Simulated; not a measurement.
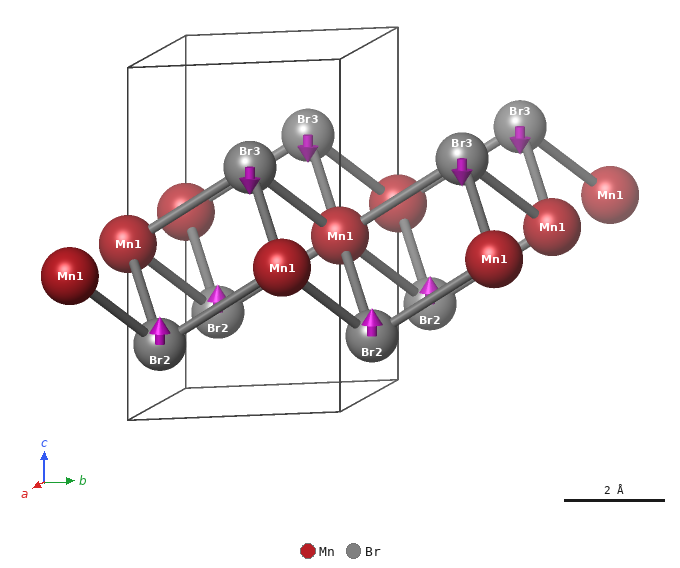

A relaxation of crystalline MnBr$_{2}$ (a generated structure, set up in P-3m1) (coarse preliminary run). The starting structure is drawn; purple arrows show the displacements (the part carried along by the change of the cell is left out), magnified 5 times.

Style: ball-and-stick. Shown: the cell of the calculation, repeated 2 × 2 × 1 with one cell outlined, slightly off an axis.

Case: Sn → Mn on all its sites, cell and atoms relaxed.

Computed with DFT PBE, scalar-relativistic, plane waves, PAW.

The input:
```yaml
crystal:
  lattice:
    - [4.3954182114, 0.0, 0.0]
    - [-2.1977091057, 3.8065438313, 0.0]
    - [0.0, 0.0, 7.1507529258]
  atoms:
    - { symbol: Mn, position: [0.0, 0.0, 0.5], spin: 5.14 }
    - { symbol: Br, position: [0.6666666667, 0.3333333333, 0.268210217] }
    - { symbol: Br, position: [0.3333333333, 0.6666666667, 0.731789783] }
basis:
  ecutwfc: 420
kpoints:
  mp_grid: { grid: [6, 6, 4] }
hamiltonian:
  xc: pbe
scf:
  occupations: { method: gaussian, width: 0.1 }
output:
  forces: true
  stress: true
  eigenvalues: true
  populations: true
magnetization:
  spin_polarized: true
relax:
  adjacent_minimum: "off"
  f_tol: 0.05
  max_steps: 60
  cell: { stress_tol: 0.5 }
```

Q: Which element moves most?

A: Bromine: up to 0.11 Å, against 0.00 Å for manganese.

Q: Describe the change and its energy.

A: Over 4 accepted moves (5 points after the start) the energy falls by 299 meV per atom. The largest force component goes from 1.2 to 0.018 eV/Å. The pressure goes from −6.04 to −0.05 GPa. At 1 point the geometry stayed and the basis and grid were re-selected for the new cell (energy shift of 1.1 meV per atom at most each time). The largest moves relative to the cell, 0.11 Å, are those of Br2 and Br3. Br2 goes along +c. Mn stays in place. The volume changes by −23.3 %, with a = b 4.395 → 3.892 Å (−11.5 %), c 7.151 → 6.997 Å (−2.2 %). Among the contacts that change: Mn1–Br2 3.031 → 2.706 Å. The space group stays P-3m1 (No. 164). The run took of the order of 30 core-seconds on a shared host.
